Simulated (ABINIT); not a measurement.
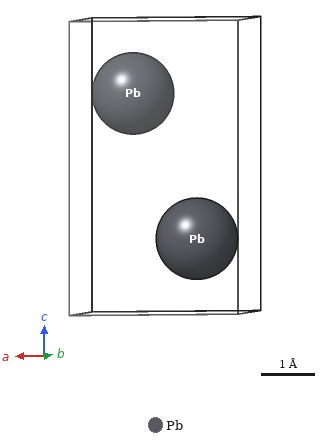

The input geometry (spheres-only view of the cell of the calculation, seen at an oblique angle). An atom can appear more than once, as a periodic image.

# Run report: Pb, geometry relaxation (part 1 of 3)

Pb (P6₃/mmc, 2 atoms in the cell), computed with Kohn-Sham DFT of a periodic cell, PBEsol, JTH PAW PBE v2.0, no spin polarisation (ABINIT 10.8.3).

The structure derives from an entry of the Crystallography Open Database.

### Output
```
.Version 10.8.3 of ABINIT
 Symmetries : space group P6_3/m m c (#194); Bravais hP (primitive hexag.)
================================================================================
 Values of the parameters that define the memory need of the present run
     intxc =       0    ionmov =      22      iscf =      17    lmnmax =      18
     lnmax =       6     mgfft =      50  mpssoang =       3    mqgrid =    3407
     natom =       2  nloc_mem =       2    nspden =       1   nspinor =       1
    nsppol =       1      nsym =      24    n1xccc =       1    ntypat =       1
    occopt =       3   xclevel =       2
       mpw =        2480          nfft =       45000          nkpt =          36
 PAW method is used; the additional fine FFT grid is defined by:
   mgfftf=        72    nfftf =    145800
================================================================================
================================================================================

--------------------------------------------------------------------------------
------------- Echo of variables that govern the present computation ------------
--------------------------------------------------------------------------------
 -outvars: echo values of preprocessed input variables --------
            acell      6.5762469137E+00  6.5762469137E+00  1.0563569037E+01 Bohr
              amu      2.07200000E+02
          chkprim           0
      chksymtnons           0
          dilatmx      1.08000000E+00
             ecut      2.20000000E+01 Hartree
           ecutsm      5.00000000E-01 Hartree
           enunit           2
           ionmov          22
              ixc     -116133
         kptrlatt        9    0    0      0    9    0      0    0    5
          kptrlen      5.28178452E+01
            natom           2
            nband          18
            ngfft          30      30      50
          ngfftdg          45      45      72
             nkpt          36
            nstep         100
             nsym          24
            ntime          60
           ntypat           1
           occopt           3
          optcell           2
        pawecutdg      4.40000000E+01 Hartree
         pawxcdev           0
           prtden           0
        prtebands           0
           prteig           0
            prtwf           0
            rprim      1.0000000000E+00  0.0000000000E+00  0.0000000000E+00
                      -5.0000000000E-01  8.6602540380E-01  0.0000000000E+00
                       0.0000000000E+00  0.0000000000E+00  1.0000000000E+00
          spgroup         194
           tolsym      1.00000000E-06
           tolvrs      1.00000000E-09
           tsmear      1.83747000E-03 Hartree
            typat      1  1
           useylm           1
           xangst      1.7399999988E+00  1.0045894677E+00  4.1924999972E+00
                      -2.8877041830E-16  2.0091789355E+00  1.3974999991E+00
            xcart      3.2881234568E+00  1.8983989630E+00  7.9226767775E+00
                      -5.4569700385E-16  3.7967979260E+00  2.6408922592E+00
             xred      6.6666666667E-01  3.3333333333E-01  7.5000000000E-01
                       3.3333333333E-01  6.6666666667E-01  2.5000000000E-01
            znucl       82.00000

================================================================================

 chkinp: Checking input parameters for consistency.

================================================================================
== DATASET  1 ==================================================================

--- !DatasetInfo
iteration_state: {dtset: 1, }
dimensions: {natom: 2, nkpt: 36, mband: 18, nsppol: 1, nspinor: 1, nspden: 1, mpw: 2480, }
cutoff_energies: {ecut:  22.0, pawecutdg:  44.0, }
electrons: {nelect:   2.80000000E+01, charge:   0.00000000E+00, occopt:   3.00000000E+00, tsmear:   1.83747000E-03, }
meta: {optdriver: 0, ionmov: 22, optcell: 2, iscf: 17, paral_kgb: 0, }
...

 Real(R)+Recip(G) space primitive vectors, cartesian coordinates (Bohr,Bohr^-1):
 R(1)=  6.5762469  0.0000000  0.0000000  G(1)=  0.1520624  0.0877933  0.0000000
 R(2)= -3.2881235  5.6951969  0.0000000  G(2)=  0.0000000  0.1755866  0.0000000
 R(3)=  0.0000000  0.0000000 10.5635690  G(3)=  0.0000000  0.0000000  0.0946650
 Unit cell volume ucvol=  3.9563757E+02 bohr^3
 Angles (23,13,12)=  9.00000000E+01  9.00000000E+01  1.20000000E+02 degrees

 Coarse grid specifications (used for wave-functions):

 getcut: wavevector=  0.0000  0.0000  0.0000  ngfft=  30  30  50
         ecut(hartree)=     25.661   => boxcut(ratio)=   2.00200

 Fine grid specifications (used for densities):

 getcut: wavevector=  0.0000  0.0000  0.0000  ngfft=  45  45  72
         ecut(hartree)=     51.322   => boxcut(ratio)=   2.07472

--- Pseudopotential description ------------------------------------------------
- pspini: atom type   1  psp file is ./Pb.GGA_PBE-JTH.xml
 Pseudopotential format is: paw10
 basis_size (lnmax)=  6 (lmn_size= 18), orbitals=   0   0   1   1   2   2
 Spheres core radius: rc_sph= 2.40264019
 Shapefunction is BESSEL type: shapef(r,l)=aa(1,l)*jl(q(1,l)*r)+aa(2,l)*jl(q(2,l)*r)
 Radius for shape functions =  2.00872932
 Compensation charge density is not taken into account in XC energy/potential

   1.31851888E+03                                ecore*ucvol(ha*bohr**3)
--------------------------------------------------------------------------------

================================================================================

=== [ionmov=22] Limited-memory Broyden-Fletcher-Goldfarb-Shanno method
================================================================================

--- Iteration: ( 1/60) Internal Cycle: (1/1)
--------------------------------------------------------------------------------

---SELF-CONSISTENT-FIELD CONVERGENCE--------------------------------------------

--- !BeginCycle
iteration_state: {dtset: 1, itime: 1, icycle: 1, }
solver: {iscf: 17, nstep: 100, nline: 4, wfoptalg: 10, }
tolerances: {tolvrs: 1.00E-09, }
...

     iter   Etot(hartree)      deltaE(h)  residm     nres2
 ETOT  1  -119.97004352824    -1.200E+02 6.941E+00 4.070E+00
 ETOT  2  -122.47199042005    -2.502E+00 3.726E-01 1.225E+00
 ETOT  3  -122.47880964461    -6.819E-03 3.429E-01 3.827E-01
 ETOT  4  -122.47871092800     9.872E-05 1.386E-02 8.461E-02
 ETOT  5  -122.47861461314     9.631E-05 7.792E-02 9.358E-03
 ETOT  6  -122.47859999534     1.462E-05 6.103E-03 3.684E-04
 ETOT  7  -122.47859981717     1.782E-07 1.103E-02 2.186E-05
 ETOT  8  -122.47859984018    -2.301E-08 8.425E-04 8.992E-07
 ETOT  9  -122.47859984486    -4.677E-09 4.274E-04 3.187E-07
 ETOT 10  -122.47859984468     1.732E-10 1.705E-03 1.892E-09
 ETOT 11  -122.47859984471    -3.045E-11 7.914E-04 6.692E-10

 At SCF step   11       nres2   =  6.69E-10 < tolvrs=  1.00E-09 =>converged.

 Cartesian components of stress tensor (hartree/bohr^3)
  sigma(1 1)=  1.89791881E-06  sigma(3 2)=  0.00000000E+00
  sigma(2 2)=  1.89791850E-06  sigma(3 1)=  0.00000000E+00
  sigma(3 3)= -1.25120368E-04  sigma(2 1)=  0.00000000E+00

--- !ResultsGS
iteration_state: {dtset: 1, itime: 1, icycle: 1, }
comment   : Summary of ground state results
lattice_vectors:
- [  6.5762469,   0.0000000,   0.0000000, ]
- [ -3.2881235,   5.6951969,   0.0000000, ]
- [  0.0000000,   0.0000000,  10.5635690, ]
lattice_lengths: [   6.57625,    6.57625,   10.56357, ]
lattice_angles: [ 90.000,  90.000, 120.000, ] # degrees, (23, 13, 12)
lattice_volume:   3.9563757E+02
convergence: {deltae: -3.045E-11, res2:  6.692E-10, residm:  7.914E-04, diffor: null, }
etotal    :  -1.22478600E+02
entropy   :   0.00000000E+00
fermie    :   2.75558640E-01
cartesian_stress_tensor: # hartree/bohr^3
- [  1.89791881E-06,   0.00000000E+00,   0.00000000E+00, ]
- [  0.00000000E+00,   1.89791850E-06,   0.00000000E+00, ]
- [  0.00000000E+00,   0.00000000E+00,  -1.25120368E-04, ]
pressure_GPa:   1.1898E+00
xred      :
- [  6.6667E-01,   3.3333E-01,   7.5000E-01, Pb]
- [  3.3333E-01,   6.6667E-01,   2.5000E-01, Pb]
cartesian_forces: # hartree/bohr
- [ -2.04725070E-29,  -1.06378267E-28,  -0.00000000E+00, ]
- [  2.04725070E-29,   1.06378267E-28,  -0.00000000E+00, ]
force_length_stats: {min:   1.08330325E-28, max:   1.08330325E-28, mean:   1.08330325E-28, }
...

 Integrated electronic density in atomic spheres:
 ------------------------------------------------
 Atom  Sphere_radius  Integrated_density
    1        2.40264         11.38690808
    2        2.40264         11.38690808

---OUTPUT-----------------------------------------------------------------------

 Cartesian coordinates (xcart) [bohr]
  3.28812345685000E+00  1.89839896297518E+00  7.92267677752500E+00
 -5.45697003845325E-16  3.79679792595036E+00  2.64089225917500E+00
 Reduced coordinates (xred)
  6.66666666666666E-01  3.33333333333333E-01  7.50000000000000E-01
  3.33333333333333E-01  6.66666666666666E-01  2.50000000000000E-01
 Cartesian forces (fcart) [Ha/bohr]; max,rms= 1.06378E-28 6.25445E-29 (free atoms)
 -2.04725070278681E-29 -1.06378266989824E-28 -0.00000000000000E+00
  2.04725070278681E-29  1.06378266989824E-28 -0.00000000000000E+00
 Gradient of E wrt nuclear positions in reduced coordinates (gred)
  1.34632261157719E-28  5.38529044630877E-28  0.00000000000000E+00
 -1.34632261157719E-28 -5.38529044630877E-28 -0.00000000000000E+00
 Scale of Primitive Cell (acell) [bohr]
  6.57624691370000E+00  6.57624691370000E+00  1.05635690367000E+01
 Real space primitive translations (rprimd) [bohr]
  6.57624691370000E+00  0.00000000000000E+00  0.00000000000000E+00
 -3.28812345685000E+00  5.69519688892555E+00  0.00000000000000E+00
  0.00000000000000E+00  0.00000000000000E+00  1.05635690367000E+01
 Unitary Cell Volume (ucvol) [Bohr^3]=  3.95637572583128E+02
 Angles (23,13,12)= [degrees]
  9.00000000000000E+01  9.00000000000000E+01  1.19999999999554E+02
 Lengths [Bohr]
  6.57624691370000E+00  6.57624691378863E+00  1.05635690367000E+01
 Stress tensor in cartesian coordinates (strten) [Ha/bohr^3]
  1.89791880634248E-06  0.00000000000000E+00  0.00000000000000E+00
  0.00000000000000E+00  1.89791850355517E-06  0.00000000000000E+00
  0.00000000000000E+00  0.00000000000000E+00 -1.25120367501010E-04
 Total energy (etotal) [Ha]= -1.22478599844715E+02

--- Iteration: ( 2/60) Internal Cycle: (1/1)
--------------------------------------------------------------------------------

---SELF-CONSISTENT-FIELD CONVERGENCE--------------------------------------------

--- !BeginCycle
iteration_state: {dtset: 1, itime: 2, icycle: 1, }
solver: {iscf: 17, nstep: 100, nline: 4, wfoptalg: 10, }
tolerances: {tolvrs: 1.00E-09, }
...

     iter   Etot(hartree)      deltaE(h)  residm     nres2
 ETOT  1  -122.47906450932    -1.225E+02 1.447E-03 1.055E-01
 ETOT  2  -122.47877785033     2.867E-04 2.179E-03 7.218E-03
 ETOT  3  -122.47877506903     2.781E-06 2.223E-03 1.272E-03
 ETOT  4  -122.47877449893     5.701E-07 1.223E-03 8.723E-05
 ETOT  5  -122.47877598912    -1.490E-06 1.115E-03 3.025E-05
 ETOT  6  -122.47877601083    -2.171E-08 5.514E-04 1.390E-05
 ETOT  7  -122.47877599817     1.266E-08 4.894E-04 3.148E-06
 ETOT  8  -122.47877600062    -2.456E-09 2.279E-04 1.040E-06
 ETOT  9  -122.47877600116    -5.409E-10 2.002E-04 7.685E-07
 ETOT 10  -122.47877599965     1.509E-09 9.100E-05 1.925E-08
 ETOT 11  -122.47877599991    -2.508E-10 7.976E-05 8.106E-09
 ETOT 12  -122.47877599992    -1.225E-11 3.586E-05 3.296E-09
 ETOT 13  -122.47877599995    -3.293E-11 3.150E-05 1.149E-08
 ETOT 14  -122.47877599995     3.951E-12 1.407E-05 6.763E-09
 ETOT 15  -122.47877599995    -1.165E-12 1.239E-05 4.427E-09
 ETOT 16  -122.47877599994     2.984E-12 5.516E-06 1.964E-09
 ETOT 17  -122.47877599994     4.675E-12 4.868E-06 3.155E-12

 At SCF step   17       nres2   =  3.16E-12 < tolvrs=  1.00E-09 =>converged.

 Cartesian components of stress tensor (hartree/bohr^3)
  sigma(1 1)=  7.04372962E-06  sigma(3 2)=  0.00000000E+00
  sigma(2 2)=  7.04372932E-06  sigma(3 1)=  0.00000000E+00
  sigma(3 3)= -1.11882267E-04  sigma(2 1)=  0.00000000E+00

--- !ResultsGS
iteration_state: {dtset: 1, itime: 2, icycle: 1, }
comment   : Summary of ground state results
lattice_vectors:
- [  6.5758725,   0.0000000,   0.0000000, ]
- [ -3.2879362,   5.6948726,   0.0000000, ]
- [  0.0000000,   0.0000000,  10.6032206, ]
lattice_lengths: [   6.57587,    6.57587,   10.60322, ]
lattice_angles: [ 90.000,  90.000, 120.000, ] # degrees, (23, 13, 12)
lattice_volume:   3.9707742E+02
convergence: {deltae:  4.675E-12, res2:  3.155E-12, residm:  4.868E-06, diffor: null, }
etotal    :  -1.22478776E+02
entropy   :   0.00000000E+00
fermie    :   2.73853092E-01
cartesian_stress_tensor: # hartree/bohr^3
- [  7.04372962E-06,   0.00000000E+00,   0.00000000E+00, ]
- [  0.00000000E+00,   7.04372932E-06,   0.00000000E+00, ]
- [  0.00000000E+00,   0.00000000E+00,  -1.11882267E-04, ]
pressure_GPa:   9.5907E-01
xred      :
- [  6.6667E-01,   3.3333E-01,   7.5000E-01, Pb]
- [  3.3333E-01,   6.6667E-01,   2.5000E-01, Pb]
cartesian_forces: # hartree/bohr
- [  0.00000000E+00,   0.00000000E+00,  -0.00000000E+00, ]
- [  0.00000000E+00,   0.00000000E+00,  -0.00000000E+00, ]
force_length_stats: {min:   0.00000000E+00, max:   0.00000000E+00, mean:   0.00000000E+00, }
...

 Integrated electronic density in atomic spheres:
 ------------------------------------------------
 Atom  Sphere_radius  Integrated_density
    1        2.40264         11.38336684
    2        2.40264         11.38336684

---OUTPUT-----------------------------------------------------------------------

 Cartesian coordinates (xcart) [bohr]
  3.28793623912454E+00  1.89829087277099E+00  7.95241542442486E+00
 -5.45606934025910E-16  3.79658174554198E+00  2.65080514147495E+00
 Reduced coordinates (xred)
  6.66666666666666E-01  3.33333333333333E-01  7.50000000000000E-01
  3.33333333333333E-01  6.66666666666666E-01  2.50000000000000E-01
 Cartesian forces (fcart) [Ha/bohr]; max,rms= 0.00000E+00 0.00000E+00 (free atoms)
  0.00000000000000E+00  0.00000000000000E+00 -0.00000000000000E+00
  0.00000000000000E+00  0.00000000000000E+00 -0.00000000000000E+00
 Gradient of E wrt nuclear positions in reduced coordinates (gred)
  0.00000000000000E+00  0.00000000000000E+00 -0.00000000000000E+00
  0.00000000000000E+00  0.00000000000000E+00 -0.00000000000000E+00
 Scale of Primitive Cell (acell) [bohr]
  6.57587247824909E+00  6.57587247833771E+00  1.06032205658998E+01
 Real space primitive translations (rprimd) [bohr]
  6.57587247824909E+00  0.00000000000000E+00  0.00000000000000E+00
 -3.28793623912454E+00  5.69487261831297E+00  0.00000000000000E+00
  0.00000000000000E+00  0.00000000000000E+00  1.06032205658998E+01
 Unitary Cell Volume (ucvol) [Bohr^3]=  3.97077421036669E+02
 Angles (23,13,12)= [degrees]
  9.00000000000000E+01  9.00000000000000E+01  1.19999999999554E+02
 Lengths [Bohr]
  6.57587247824909E+00  6.57587247833771E+00  1.06032205658998E+01
 Stress tensor in cartesian coordinates (strten) [Ha/bohr^3]
  7.04372961649220E-06  0.00000000000000E+00  0.00000000000000E+00
  0.00000000000000E+00  7.04372931571370E-06  0.00000000000000E+00
  0.00000000000000E+00  0.00000000000000E+00 -1.11882267312581E-04
 Total energy (etotal) [Ha]= -1.22478775999940E+02

 Difference of energy with previous step (new-old):
           Absolute (Ha)=-1.76155E-04
           Relative     =-1.43825E-06

--- Iteration: ( 3/60) Internal Cycle: (1/1)
--------------------------------------------------------------------------------

---SELF-CONSISTENT-FIELD CONVERGENCE--------------------------------------------

--- !BeginCycle
iteration_state: {dtset: 1, itime: 3, icycle: 1, }
solver: {iscf: 17, nstep: 100, nline: 4, wfoptalg: 10, }
tolerances: {tolvrs: 1.00E-09, }
...

     iter   Etot(hartree)      deltaE(h)  residm     nres2
 ETOT  1  -122.49673198246    -1.225E+02 6.555E+02 7.604E+00
 ETOT  2  -122.48146085608     1.527E-02 2.049E+00 8.317E-01
 ETOT  3  -122.47958756065     1.873E-03 8.870E-02 3.000E-02
 ETOT  4  -122.47969389074    -1.063E-04 1.537E-03 3.179E-03
 ETOT  5  -122.47973057274    -3.668E-05 2.717E-04 1.284E-03
 ETOT  6  -122.47973700019    -6.427E-06 6.004E-05 1.851E-04
 ETOT  7  -122.47973856082    -1.561E-06 6.597E-07 2.112E-05
 ETOT  8  -122.47973872074    -1.599E-07 3.554E-08 2.906E-06
 ETOT  9  -122.47973872231    -1.569E-09 5.437E-08 8.826E-07
 ETOT 10  -122.47973872295    -6.383E-10 5.505E-09 3.910E-08
 ETOT 11  -122.47973872307    -1.210E-10 9.102E-09 6.168E-09
 ETOT 12  -122.47973872307    -9.095E-13 1.069E-09 1.051E-09
 ETOT 13  -122.47973872307     3.254E-12 1.518E-09 8.372E-11

 At SCF step   13       nres2   =  8.37E-11 < tolvrs=  1.00E-09 =>converged.

 Cartesian components of stress tensor (hartree/bohr^3)
  sigma(1 1)=  3.97754269E-06  sigma(3 2)=  0.00000000E+00
  sigma(2 2)=  3.97754240E-06  sigma(3 1)=  0.00000000E+00
  sigma(3 3)=  2.07096444E-06  sigma(2 1)=  0.00000000E+00

--- !ResultsGS
iteration_state: {dtset: 1, itime: 3, icycle: 1, }
comment   : Summary of ground state results
lattice_vectors:
- [  6.4955898,   0.0000000,   0.0000000, ]
- [ -3.2477949,   5.6253458,   0.0000000, ]
- [  0.0000000,   0.0000000,  11.0548457, ]
lattice_lengths: [   6.49559,    6.49559,   11.05485, ]
lattice_angles: [ 90.000,  90.000, 120.000, ] # degrees, (23, 13, 12)
lattice_volume:   4.0394339E+02
convergence: {deltae:  3.254E-12, res2:  8.372E-11, residm:  1.518E-09, diffor: null, }
etotal    :  -1.22479739E+02
entropy   :   0.00000000E+00
fermie    :   2.64486660E-01
cartesian_stress_tensor: # hartree/bohr^3
- [  3.97754269E-06,   0.00000000E+00,   0.00000000E+00, ]
- [  0.00000000E+00,   3.97754240E-06,   0.00000000E+00, ]
- [  0.00000000E+00,   0.00000000E+00,   2.07096444E-06, ]
pressure_GPa:  -9.8326E-02
xred      :
- [  6.6667E-01,   3.3333E-01,   7.5000E-01, Pb]
- [  3.3333E-01,   6.6667E-01,   2.5000E-01, Pb]
cartesian_forces: # hartree/bohr
- [  0.00000000E+00,   0.00000000E+00,  -0.00000000E+00, ]
- [  0.00000000E+00,   0.00000000E+00,  -0.00000000E+00, ]
force_length_stats: {min:   0.00000000E+00, max:   0.00000000E+00, mean:   0.00000000E+00, }
...

 Integrated electronic density in atomic spheres:
```

Run time: the PBEsol cell relaxation behind this (2 atoms in its input) took 4.4 min (wall time) on one thread of Intel Xeon Platinum 8488C (Sapphire Rapids). Command: `abinit run.abi > log 2>&1`. The host was shared with other jobs.
